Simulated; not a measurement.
Geometry relaxation, with input and output: PdSi31 (charge +1) (part 3 of 3)

PdSi31 (defect cell, 32 atoms in the cell, total charge +1); DFT LDA, scalar-relativistic, plane waves, PAW, spin-polarised; cutoff 420 eV, 3×3×3 k-mesh, Gaussian smearing of 0.02 eV, collinear spins. The structure derives from a Materials Project entry. It belongs to a series of runs on one base structure; here: Pd on a Si site (a), charge +1, atoms relaxed at the host's cell.

### Output, continued
```
  k-point 1 ↑: bands = ["-78.8251", "-44.6246", "-44.6233", "-44.6212", "-5.3060", "-4.5960", "-3.9856", "-3.9688", "-3.9643", "-3.7686", "-3.2813", "-3.2060", "-2.8846", "-2.8610", "-2.8471", "-2.6745", "-2.5559", "-2.3861", "-1.9710", "-1.4250", "-1.0263", "-0.3517", "-0.2203", "-0.1581", "-0.1218", "-0.0969", "-0.0526", "0.4395", "0.6660", "0.8458", "1.0118", "1.0582", "1.2154", "1.8101", "1.9672", "2.1586", "2.2541", "2.2582", "2.2882", "2.5047", "2.7272", "2.8487", "2.8868", "2.9558", "3.0795", "3.0891", "3.2102", "3.3732", "3.4140", "3.5837", "3.5891", "3.6649", "3.8602", "4.0305", "4.0389", "4.0742", "4.2595", "4.2676", "4.2828", "4.4553", "4.4701", "4.4963", "4.7973", "4.8203", "4.9116", "5.0815", "5.1506", "5.3470", "5.4025", "6.0788", "6.4618", "6.6095", "7.1302", "7.4537", "7.7885", "7.8176", "8.1734", "8.2577", "8.2632", "9.0303", "9.0670", "9.0747", "9.0807", "9.1073", "9.1861", "9.1996", "9.2563", "9.3487", "9.3868", "9.4449", "9.4623", "9.5983", "9.7327", "9.8494", "9.9235", "9.9779", "10.0442", "10.0682", "10.1180", "10.1516", "10.2436", "10.2679", "10.3773"]
  k-point 2 ↑: bands = ["-78.8251", "-44.6246", "-44.6233", "-44.6212", "-5.3060", "-4.5962", "-3.9856", "-3.9679", "-3.9648", "-3.7689", "-3.2806", "-3.2066", "-2.8848", "-2.8609", "-2.8477", "-2.6748", "-2.5552", "-2.3868", "-1.9700", "-1.4240", "-1.0267", "-0.3520", "-0.2209", "-0.1578", "-0.1226", "-0.0956", "-0.0544", "0.4381", "0.6685", "0.8467", "1.0112", "1.0580", "1.2158", "1.8111", "1.9624", "2.1586", "2.2539", "2.2586", "2.2887", "2.5063", "2.7284", "2.8477", "2.8867", "2.9575", "3.0797", "3.0923", "3.2097", "3.3742", "3.4127", "3.5827", "3.5882", "3.6648", "3.8616", "4.0297", "4.0396", "4.0738", "4.2595", "4.2655", "4.2819", "4.4553", "4.4708", "4.4966", "4.7976", "4.8202", "4.9114", "5.0802", "5.1506", "5.3455", "5.4016", "6.0790", "6.4640", "6.6121", "7.1284", "7.4543", "7.7881", "7.8183", "8.1741", "8.2596", "8.2615", "9.0266", "9.0665", "9.0768", "9.0805", "9.1072", "9.1871", "9.2010", "9.2565", "9.3471", "9.3856", "9.4449", "9.4628", "9.5970", "9.7345", "9.8488", "9.9237", "9.9778", "10.0452", "10.0677", "10.1200", "10.1507", "10.2443", "10.2683", "10.3757"]
  k-point 13 ↓: bands = ["-78.8252", "-44.6246", "-44.6233", "-44.6213", "-5.0669", "-4.3989", "-4.3980", "-4.3945", "-4.1847", "-3.6304", "-3.3460", "-3.3351", "-3.3342", "-2.9682", "-2.0614", "-2.0611", "-2.0393", "-1.7781", "-1.3016", "-1.3012", "-1.3000", "-0.9777", "-0.5132", "-0.5125", "-0.5122", "-0.4134", "-0.2513", "-0.2505", "-0.2485", "0.6968", "1.5790", "1.8254", "1.8291", "1.9226", "1.9237", "2.2514", "2.2520", "2.2664", "2.3807", "2.5218", "2.7069", "2.8124", "2.8138", "2.9405", "2.9407", "2.9633", "3.1933", "3.4455", "3.4471", "3.5102", "3.5115", "3.7817", "4.0369", "4.0382", "4.1192", "4.2488", "4.3383", "4.3393", "4.5711", "4.6382", "4.7609", "4.7621", "4.8628", "4.8835", "4.8840", "4.9952", "5.1973", "5.2621", "5.2631", "5.2915", "6.3826", "6.6326", "6.6367", "7.2827", "8.1751", "8.2442", "8.2535", "8.3635", "8.3645", "8.4479", "8.6395", "8.6418", "8.7659", "9.2159", "9.2653", "9.2689", "9.2709", "9.3407", "9.7749", "9.8260", "9.8270", "9.8792", "9.8996", "9.9000", "9.9448", "9.9546", "9.9561", "9.9700", "10.0054", "10.0121", "10.4045", "10.4063", "10.7071"]
--- Relaxed structure (6 steps of the walk, 5 accepted, 0 SCFs on fresh bases) ---
  F+E_penalty+E_count = -25718.26833378 eV   max|allowed force component| = 1.071e-2 eV/Å
  atoms:
    - { symbol: Pd, position: [0.25132535941993, 0.7524360241735962, 0.7510809832333497] }
    - { symbol: Si, position: [0.0017985238650535251, 0.7508546014004505, 0.0013871174267621744] }
    - { symbol: Si, position: [0.5009541973974945, 0.5025841070898767, 0.7504844287829568] }
    - { symbol: Si, position: [0.2502313326566338, 0.5025424221359527, 0.0012185609707180967] }
    - { symbol: Si, position: [-0.0008476023478651284, 0.49977188876240886, 0.25082838151614334] }
    - { symbol: Si, position: [0.7503189803376433, 0.7509891756270003, 0.250541061418995] }
    - { symbol: Si, position: [0.5012955019347785, 0.7508625042636171, 0.5019924205996074] }
    - { symbol: Si, position: [0.0018966646095042172, 0.001737425946456872, 0.7504848666429503] }
    - { symbol: Si, position: [0.7501269025056438, 0.25079429988718793, 0.7505454050354705] }
    - { symbol: Si, position: [0.4988125087382457, 0.2506950337071161, -0.0009243513226523531] }
    - { symbol: Si, position: [0.25033045171526636, 0.2508877619937439, 0.2504470845242339] }
    - { symbol: Si, position: [-0.0005454693500371727, 0.2517125190737877, 0.499704369689674] }
    - { symbol: Si, position: [0.750847639346663, 0.4999445514133756, 0.49958745943206173] }
    - { symbol: Si, position: [0.7500677548784026, -0.000542351194177837, -0.0009078723932836597] }
    - { symbol: Si, position: [0.4988821987879473, -0.00048283528862627656, 0.250386542674198] }
    - { symbol: Si, position: [0.2502368672447285, 0.0018982027552555125, 0.5020528446583179] }
    - { symbol: Si, position: [0.25013951209852475, 0.7506880118052239, 0.4991833160430471] }
    - { symbol: Si, position: [-0.0003444414390331937, 0.7506888292800538, 0.7504357516466424] }
    - { symbol: Si, position: [0.500212978633371, 0.5010767605054655, 0.5006801157288076] }
    - { symbol: Si, position: [0.2500646427489794, 0.500940102641474, 0.750367012462083] }
    - { symbol: Si, position: [0.0003833342890947611, 0.5010184901943526, 0.0003224079113236522] }
    - { symbol: Si, position: [0.7500583752259418, 0.7508831816034731, 0.00030791045824115937] }
    - { symbol: Si, position: [0.5000811339353839, 0.7508955573350202, 0.25023983268705] }
    - { symbol: Si, position: [0.00048150864294091433, 0.000981023312798951, 0.5007200346757854] }
    - { symbol: Si, position: [0.7506310728911052, 0.25126531943406066, 0.5007915227504514] }
    - { symbol: Si, position: [0.49998549808600923, 0.2507921985727637, 0.7505096955588995] }
    - { symbol: Si, position: [0.2502555575811106, 0.2507703742112661, 0.0002597567235196503] }
    - { symbol: Si, position: [0.0004948748197866942, 0.2512333511521412, 0.2508416191777772] }
    - { symbol: Si, position: [0.7505882014092675, 0.5010867402595035, 0.25084359989304894] }
    - { symbol: Si, position: [0.7500984746194995, 0.0006478710349874455, 0.7505000744464922] }
    - { symbol: Si, position: [0.5022742381929384, 0.002917383144118546, 0.0025908380564599875] }
    - { symbol: Si, position: [0.2502489519250468, 0.0006877992662743486, 0.25026255889086724] }
--- Löwdin populations: 32 sites ---
  site symbol       q [e]    m [muB]
     0     Pd     17.1811    -0.0001
     1     Si      3.9378    -0.0000
     2     Si      3.9381    -0.0000
     3     Si      3.9380    -0.0000
     4     Si      3.9375    -0.0000
     5     Si      3.9338    -0.0000
     6     Si      3.9377    -0.0000
     7     Si      3.9380    -0.0000
     8     Si      3.9338    -0.0000
     9     Si      3.9376    -0.0000
    10     Si      3.9338    -0.0000
    11     Si      3.9379    -0.0000
    12     Si      3.9377    -0.0000
    13     Si      3.9375    -0.0000
    14     Si      3.9374    -0.0000
    15     Si      3.9379    -0.0000
    16     Si      4.0715    -0.0001
    17     Si      4.0691    -0.0001
    18     Si      3.9306    -0.0000
    19     Si      4.0670    -0.0001
    20     Si      3.9306    -0.0000
    21     Si      3.9304    -0.0000
    22     Si      3.9303    -0.0000
    23     Si      3.9305    -0.0000
    24     Si      3.9305    -0.0000
    25     Si      3.9302    -0.0000
    26     Si      3.9304    -0.0000
    27     Si      3.9304    -0.0000
    28     Si      3.9303    -0.0000
    29     Si      3.9301    -0.0000
    30     Si      4.0747    -0.0001
    31     Si      3.9302    -0.0000
  spilling = 0.009343 (of n_electrons = 141.000000)
```

### File populations.tsv
```
# site	symbol	l	j	q_up	q_dn
# orbitals = lowdin
# n_electrons = 141.000000
# spilling = 0.009343
0	Pd	0_4S	-	0.996193	0.996193
0	Pd	1_4P	-	2.988134	2.988136
0	Pd	2_4D	-	4.606168	4.606249
1	Si	0_3S	-	0.593188	0.593189
1	Si	1_3P	-	1.375717	1.375723
2	Si	0_3S	-	0.593429	0.593430
2	Si	1_3P	-	1.375617	1.375622
3	Si	0_3S	-	0.593359	0.593360
3	Si	1_3P	-	1.375638	1.375643
4	Si	0_3S	-	0.592993	0.592993
4	Si	1_3P	-	1.375765	1.375771
5	Si	0_3S	-	0.594223	0.594225
5	Si	1_3P	-	1.372692	1.372702
6	Si	0_3S	-	0.593119	0.593119
6	Si	1_3P	-	1.375750	1.375755
7	Si	0_3S	-	0.593364	0.593365
7	Si	1_3P	-	1.375655	1.375660
8	Si	0_3S	-	0.594218	0.594220
8	Si	1_3P	-	1.372701	1.372711
9	Si	0_3S	-	0.592995	0.592995
9	Si	1_3P	-	1.375809	1.375815
10	Si	0_3S	-	0.594221	0.594223
10	Si	1_3P	-	1.372694	1.372704
11	Si	0_3S	-	0.593203	0.593204
11	Si	1_3P	-	1.375721	1.375726
12	Si	0_3S	-	0.593111	0.593112
12	Si	1_3P	-	1.375742	1.375748
13	Si	0_3S	-	0.593006	0.593007
13	Si	1_3P	-	1.375754	1.375759
14	Si	0_3S	-	0.592919	0.592920
14	Si	1_3P	-	1.375783	1.375788
15	Si	0_3S	-	0.593220	0.593221
15	Si	1_3P	-	1.375712	1.375717
16	Si	0_3S	-	0.644147	0.644161
16	Si	1_3P	-	1.391535	1.391618
17	Si	0_3S	-	0.644165	0.644180
17	Si	1_3P	-	1.390331	1.390412
18	Si	0_3S	-	0.592836	0.592839
18	Si	1_3P	-	1.372448	1.372455
19	Si	0_3S	-	0.644192	0.644206
19	Si	1_3P	-	1.389254	1.389334
20	Si	0_3S	-	0.592827	0.592829
20	Si	1_3P	-	1.372488	1.372494
21	Si	0_3S	-	0.592857	0.592859
21	Si	1_3P	-	1.372345	1.372351
22	Si	0_3S	-	0.592851	0.592853
22	Si	1_3P	-	1.372305	1.372312
23	Si	0_3S	-	0.592849	0.592851
23	Si	1_3P	-	1.372414	1.372421
24	Si	0_3S	-	0.592826	0.592828
24	Si	1_3P	-	1.372439	1.372445
25	Si	0_3S	-	0.592886	0.592888
25	Si	1_3P	-	1.372220	1.372226
26	Si	0_3S	-	0.592879	0.592881
26	Si	1_3P	-	1.372296	1.372302
27	Si	0_3S	-	0.592833	0.592835
27	Si	1_3P	-	1.372362	1.372368
28	Si	0_3S	-	0.592839	0.592841
28	Si	1_3P	-	1.372289	1.372296
29	Si	0_3S	-	0.592882	0.592884
29	Si	1_3P	-	1.372185	1.372191
30	Si	0_3S	-	0.644091	0.644106
30	Si	1_3P	-	1.393207	1.393292
31	Si	0_3S	-	0.592868	0.592870
31	Si	1_3P	-	1.372223	1.372230
```

### Trajectory as extended XYZ (Å, eV, eV/Å), 3 of the 6 frames kept, from step=1 to step=6
```
32
Lattice="-5.4019 -5.4019 5.4019 5.4019 -5.4019 -5.4019 5.4019 5.4019 5.4019" Properties=species:S:1:pos:R:3:forces:R:3 step=1 energy=-25718.13591
Pd    6.7755   -1.3777    1.3733    0.0057   0.0048  -0.3019
Si    3.9599   -4.1512   -4.0659   -0.0795  -0.0350  -0.0594
Si    4.0437   -1.3568    4.1170   -0.0106  -0.2402   0.0044
Si    1.3588   -4.0411   -1.2834    0.2230   0.0019  -0.0259
Si    4.0427   -1.3504   -1.4175   -0.0392   0.2245  -0.0230
Si    1.3554   -6.7560    1.3499    0.0012   0.0007  -0.0076
Si    4.1543   -3.9579    1.3357    0.0021  -0.0047   0.0063
Si    4.0695    4.0452    3.9853   -0.0745  -0.1681   0.0445
Si    1.3555   -1.3539    6.7522   -0.0006  -0.0174   0.0030
Si   -1.4427   -3.9574    1.3644    0.1506  -0.1123  -0.1626
Si    1.3559   -1.3543    1.3498    0.0102   0.0040   0.0058
Si    4.1538    1.2507    1.3642    0.0190  -0.0278  -0.0021
Si    1.3526   -4.0412    3.9838   -0.4093   0.2275  -0.1930
Si   -4.0493   -4.0690    4.1182   -0.1014   0.0808  -0.0879
Si   -1.3318   -1.3509    4.1176    0.1829   0.3199   0.1252
Si    1.3590    1.3320    3.9831    0.2616  -0.0355  -0.0406
Si    5.4884   -2.6271   -0.1398   -0.1983  -0.0877   0.3690
Si    7.9950   -0.0703   -0.1490    0.4934  -0.0920   0.5647
Si    2.7403   -2.6729    2.6877    0.1118   0.0160  -0.0075
Si    5.4984   -0.0961    2.8266   -0.2297   0.2925  -0.2213
Si    2.6744   -2.7383   -2.7136   -0.0078  -0.1018  -0.0039
Si   -0.0364   -8.1479    0.0492    0.0256   0.0182  -0.0089
Si    2.7482   -5.3639    0.0502   -0.0359  -0.0225  -0.0081
Si    2.7479    2.6563    2.6505   -0.0058   0.0098   0.0148
Si    0.0372   -2.7383    5.4136    0.0284  -0.0903   0.0239
Si    2.6749    0.0302    5.4140   -0.0322   0.1138   0.0041
Si   -0.0286   -2.6726    0.0123   -0.1215   0.0180   0.0020
Si    2.7399   -0.0350    0.0127    0.1066  -0.0348   0.0150
Si   -0.0369   -5.3635    2.6499    0.0237  -0.0347   0.0144
Si    0.0365    0.0302    8.0905    0.0297   0.1186  -0.0078
Si   -2.7264   -2.6336    2.8314   -0.2120  -0.3164  -0.0223
Si   -0.0284   -0.0359    2.6872   -0.1174  -0.0297  -0.0136
32
Lattice="-5.4019 -5.4019 5.4019 5.4019 -5.4019 -5.4019 5.4019 5.4019 5.4019" Properties=species:S:1:pos:R:3:forces:R:3 step=3 energy=-25718.26319
Pd    6.7490   -1.3319    1.3467    0.0041  -0.0331   0.0405
Si    4.0430   -4.0762   -4.0417    0.0039  -0.0002  -0.0095
Si    4.0531   -1.3744    4.0671    0.0192   0.0083  -0.0241
Si    1.3758   -4.0527   -1.3367   -0.0055  -0.0213  -0.0231
Si    4.0588   -1.3422   -1.3609    0.0125   0.0170   0.0158
Si    1.3569   -6.7562    1.3503   -0.0012  -0.0010  -0.0002
Si    4.0792   -4.0388    1.3596   -0.0046  -0.0072  -0.0022
Si    4.0646    4.0288    4.0365   -0.0075   0.0078   0.0101
Si    1.3578   -1.3593    6.7524   -0.0011   0.0322   0.0040
Si   -1.3653   -4.0362    1.3384    0.0095  -0.0112   0.0079
Si    1.3594   -1.3562    1.3516   -0.0152   0.0034  -0.0053
Si    4.0736    1.3288    1.3370    0.0104  -0.0116   0.0251
Si    1.3420   -4.0574    4.0400   -0.0005  -0.0175   0.0199
Si   -4.0553   -4.0562    4.0596   -0.0361   0.0007  -0.0075
Si   -1.3461   -1.3456    4.0588   -0.0042   0.0397  -0.0110
Si    1.3714    1.3439    4.0394    0.0078   0.0021   0.0085
Si    5.4179   -2.7005   -0.0270    0.0168  -0.0030   0.0600
Si    8.1150   -0.0105   -0.0350   -0.0150   0.0014   0.0411
Si    2.7157   -2.7028    2.6975    0.0109  -0.0017   0.0027
Si    5.4009    0.0006    2.7444    0.0192  -0.0281  -0.0760
Si    2.7051   -2.7148   -2.7049   -0.0038  -0.0118   0.0054
Si    0.0023   -8.1165    0.0077    0.0087   0.0066   0.0060
Si    2.7158   -5.4009    0.0077    0.0120  -0.0101   0.0041
Si    2.7148    2.6892    2.6912   -0.0204   0.0077   0.0029
Si    0.0124   -2.7138    5.4043   -0.0060  -0.0196  -0.0234
Si    2.6992    0.0007    5.4046    0.0029   0.0137   0.0082
Si    0.0019   -2.6999    0.0030   -0.0151   0.0004   0.0148
Si    2.7151   -0.0123    0.0018    0.0105   0.0062  -0.0144
Si   -0.0022   -5.4000    2.6918   -0.0060   0.0143  -0.0096
Si    0.0162    0.0029    8.0988   -0.0055  -0.0059   0.0020
Si   -2.7095   -2.6945    2.7195   -0.0012   0.0166  -0.0943
Si   -0.0012   -0.0135    2.6977    0.0007   0.0054   0.0215
32
Lattice="-5.4019 -5.4019 5.4019 5.4019 -5.4019 -5.4019 5.4019 5.4019 5.4019" Properties=species:S:1:pos:R:3:forces:R:3 step=6 energy=-25718.26833
Pd    6.7643   -1.3650    1.3503   -0.0020   0.0037   0.0005
Si    4.0539   -4.0583   -4.0389   -0.0013   0.0004   0.0019
Si    4.0629   -1.3670    4.0453   -0.0020  -0.0071   0.0014
Si    1.3696   -4.0599   -1.3564    0.0052   0.0026   0.0010
Si    4.0593   -1.3402   -1.3494    0.0024  -0.0070   0.0029
Si    1.3570   -6.7566    1.3498    0.0012  -0.0027   0.0002
Si    4.0599   -4.0524    1.3636    0.0019   0.0036  -0.0017
Si    4.0532    4.0344    4.0549   -0.0009  -0.0044   0.0005
Si    1.3570   -1.3525    6.7518    0.0012  -0.0098   0.0001
Si   -1.3453   -4.0538    1.3353   -0.0044   0.0051   0.0055
Si    1.3559   -1.3547    1.3499    0.0047  -0.0029   0.0001
Si    4.0621    1.3426    1.3367   -0.0019   0.0026  -0.0043
Si    1.3434   -4.0580    4.0541    0.0009   0.0003   0.0006
Si   -4.0597   -4.0538    4.0498    0.0089   0.0057  -0.0047
Si   -1.3450   -1.3398    4.0501   -0.0050  -0.0107  -0.0045
Si    1.3705    1.3500    4.0536   -0.0009   0.0035   0.0020
Si    5.4005   -2.7099   -0.0074   -0.0010   0.0032  -0.0021
Si    8.1108    0.0005   -0.0032    0.0012   0.0033  -0.0035
Si    2.7093   -2.7043    2.7000   -0.0017  -0.0014   0.0057
Si    5.4087   -0.0034    2.6982   -0.0041   0.0051   0.0063
Si    2.7061   -2.7068   -2.7027    0.0019   0.0019   0.0037
Si    0.0061   -8.1063   -0.0028   -0.0044   0.0008  -0.0004
Si    2.7067   -5.4059   -0.0031   -0.0030   0.0025   0.0006
Si    2.7076    2.6970    2.7022    0.0050  -0.0026   0.0001
Si    0.0077   -2.7069    5.4028   -0.0014   0.0027  -0.0004
Si    2.7081   -0.0014    5.4003    0.0018  -0.0020  -0.0047
Si    0.0042   -2.7051   -0.0014    0.0016  -0.0019  -0.0065
Si    2.7095   -0.0048    0.0006   -0.0020   0.0015   0.0013
Si    0.0073   -5.4064    2.7028    0.0029  -0.0015  -0.0011
Si    0.0057   -0.0013    8.1026   -0.0018  -0.0012   0.0004
Si   -2.6835   -2.7150    2.7115   -0.0049   0.0053   0.0010
Si    0.0038   -0.0036    2.7000    0.0018   0.0015  -0.0017
```

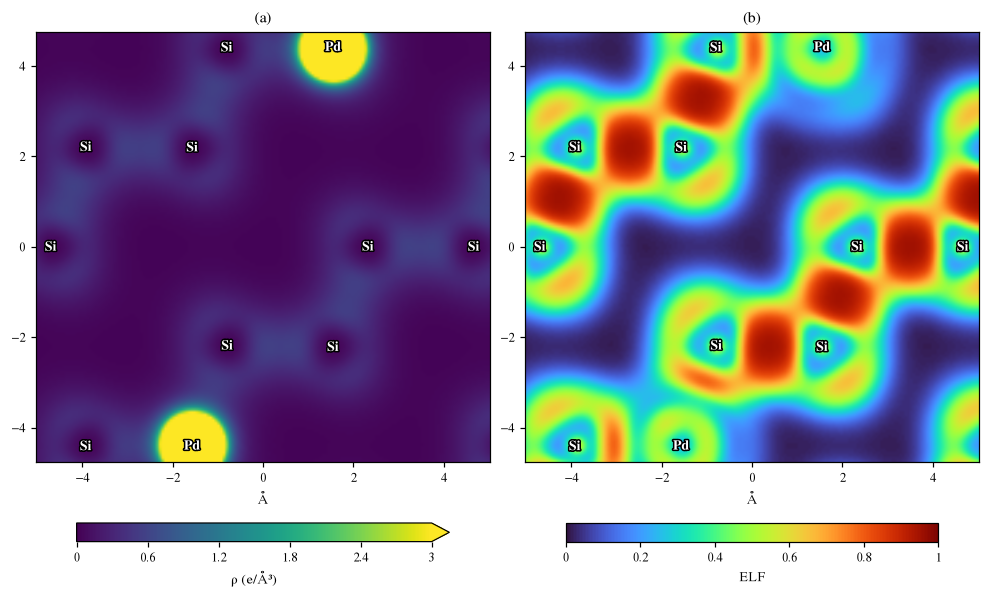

(a) valence pseudo-density; (b) ELF on the (011̄) plane of the calculation cell. The plane passes through Pd and Si nuclei. Si–Pd (2.35 Å): the density is about 0.61 e/Å³ at the midpoint; the ELF is about 0.50 at the midpoint. Away from the nuclei the density in this plane falls to 0.02 e/Å³ at its lowest. The strong features right at Pd lie inside the PAW spheres (semicore, d or f shells) and say nothing about bonding. The fields are those of the smooth PAW valence density.

### Key numbers

```csv
quantity,value
outcome,converged
electrons treated,141
free energy,−25718.2683 eV
Fermi energy,6.469 eV
gap on the k-point mesh,none (metallic)
net moment of the cell,0.00 μB
integrated absolute moment,0.00 μB
final volume,630.54 Å³
largest force (length of the vector) at the end,0.013 eV/Å
wall time,19 min (CPU time 67 min)
peak memory,2.5 GiB
```

### Notes

The electronic state found may not be the lowest one. Warnings of the run: a screening estimate came out negative during mixing; starting moments were lost or changed.

Hardware: 4 threads of Intel Xeon at 2.1 GHz (Emerald Rapids). The machine was shared with other jobs. The program was a development build.
